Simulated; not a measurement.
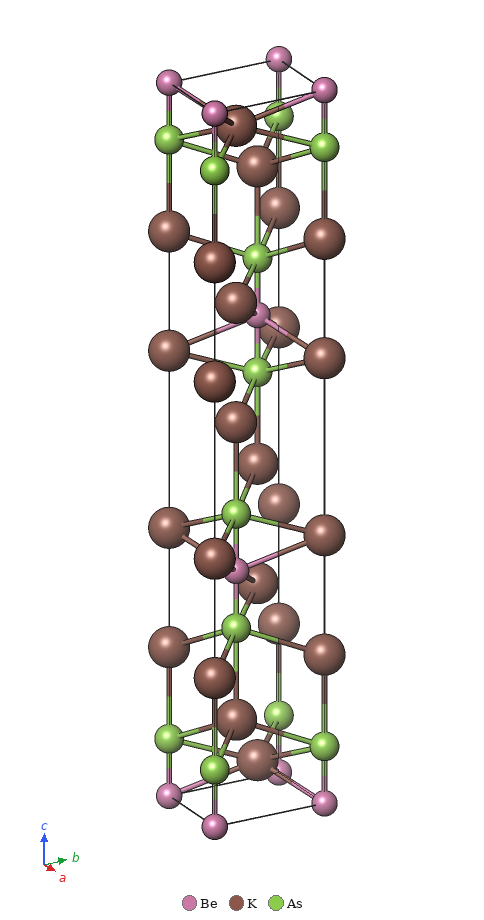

Ball-and-stick representation of a periodic structure, projected slightly off an axis. The box is the conventional unit cell; atoms on or close to its faces, edges and corners are drawn wherever they repeat. Cell: a = 5.67 Å, b = 5.67 Å, c = 25.87 Å, α = 90.00°, β = 90.00°, γ = 120.00°.

The structure comes from a structure as deposited in the Crystallography Open Database, scaled to 98.2 % of the listed volume. The geometry was optimised with DFT, PAW plane waves, r2SCAN.

Q: Summary of the structure:

A: The structure is one of K4BeAs2. It belongs to space group R-3m (No. 166) and has a rhombohedral (trigonal R) lattice. In the cell are 12 K, 3 Be, 6 As, which makes 3 formula units. Each Be atom has six K and two As in a distorted cubic arrangement (about 3.5 Å to K, 2.1 Å to As) around it. Each As atom has seven K and one Be in a distorted cubic arrangement (about 3.3 to 3.5 Å to K, 2.1 Å to Be) around it. K takes two kinds of site: 6c with three As and three Be (about 3.4 Å to As, 3.5 Å to Be); 6c with four As in a tetrahedral arrangement at about 3.3 to 3.5 Å. With all bonds counted the structure is a three-dimensional framework. Leaving out the bonds to K, what remains is separate BeAs2 groups.

Setup: DFT, PAW plane waves, r2SCAN; plane waves up to 500 eV, k-points about 0.22 Å⁻¹ apart, Fermi-Dirac smearing of 0.033 eV, no spin polarisation.

Q: Is it conducting or gapped at this level?

A: A semiconductor at this level, with a gap of 1.32 eV on the k-mesh.

Q: How charged are the atoms, by the Bader scheme?

A: K +0.75 e; Be +1.45 e; As -2.23 e.

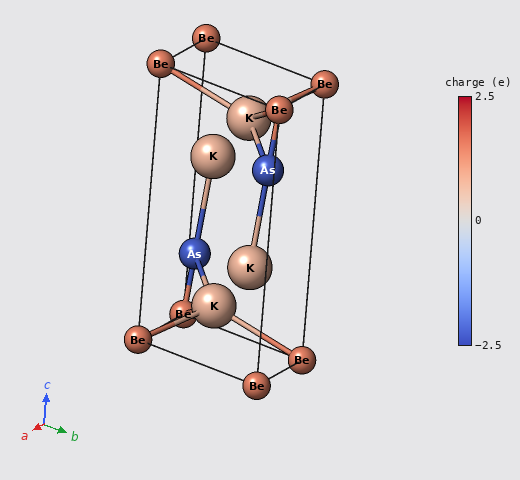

The atoms coloured by those charges. The run's cell of 7 atoms is drawn, so axes and origin can differ from the first picture.

Q: Does this geometry sit at a stationary point of the energy?

A: Yes. The largest force is 0.01 eV/Å. The pressure is 0.0 GPa, close to zero.

The run behind this (7 atoms in its input) took 2.1 min of wall time on 2 threads of Arm Neoverse V1, with a peak memory of 1.3 GiB. The command was `dft run input.yaml --threads 2 --pin off --max-ram 2560MiB --backend cpu --events-out ev --progress --plain --runs-dir out`. The host was shared, so the time is rough. The program was a development build.
